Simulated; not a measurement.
Al$_{2}$O$_{3}$

```yaml
crystal:
  lattice:
    - [2.90630, 0.00000, 0.00000]
    - [-1.45315, 2.51693, 0.00000]
    - [0.00000, 0.00000, 7.56400]
  atoms:
    - { symbol: Al, position: [0.00000, 0.00000, 0.19659] }
    - { symbol: Al, position: [0.00000, 0.00000, 0.80341] }
    - { symbol: O, position: [0.33333, 0.66667, 0.29315] }
    - { symbol: O, position: [0.66667, 0.33333, 0.00000] }
    - { symbol: O, position: [0.33333, 0.66667, 0.70685] }
```

Space group P-6m2; a structure from a database of computed crystals, not necessarily the ambient phase; not relaxed (largest force 1.6 eV/Å); computed pressure about −21 GPa in this cell.

All numbers below come from an electronic-structure code, DFT LDA+D3(BJ), scalar-relativistic, plane waves, PAW.

Question: Predict the valence pseudo-density and electron localisation function between the atoms.

Answer: Al–O (1.83 Å): ρ is about 0.7 e/Å³ halfway; the ELF peaks at about 0.85 in the valence shell of O, 0.7 Å from its nucleus, and is about 0.80 at the midpoint.

Question: Does the calculation give a band gap?

Answer: It is gapped, with a Kohn–Sham gap of 4.1 eV on the k-point mesh, an upper bound to the gap of this method.

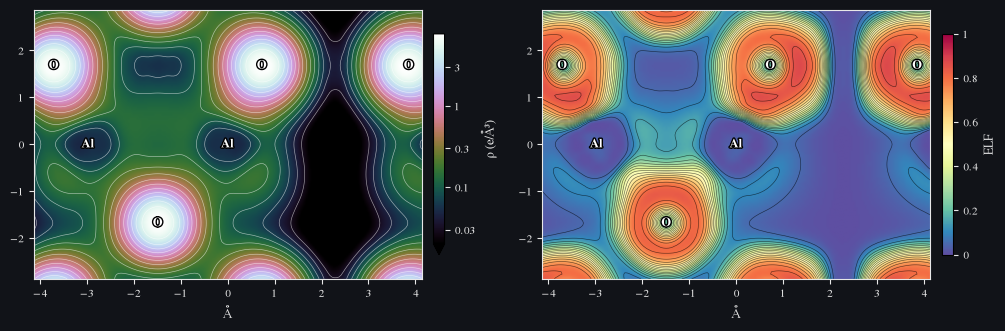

Computed valence pseudo-density and electron localisation function on the (110) plane of the conventional cell, in this order. 

The density is the valence pseudo-density of a PAW calculation; it isn't the true density close to the nuclei.

Time and hardware: the LDA+D3(BJ) single point behind this (5 atoms in its input) took 5.8 s of wall time on one thread of Intel Xeon Platinum 8259CL (Skylake/Cascade Lake), with a peak memory of 0.39 GiB. The command was `dft run input.yaml --threads 1 --pin off --max-ram 2048MiB --backend cpu --events-out ev --progress --plain --runs-dir out`. The host was shared with other jobs. The program was a development build.
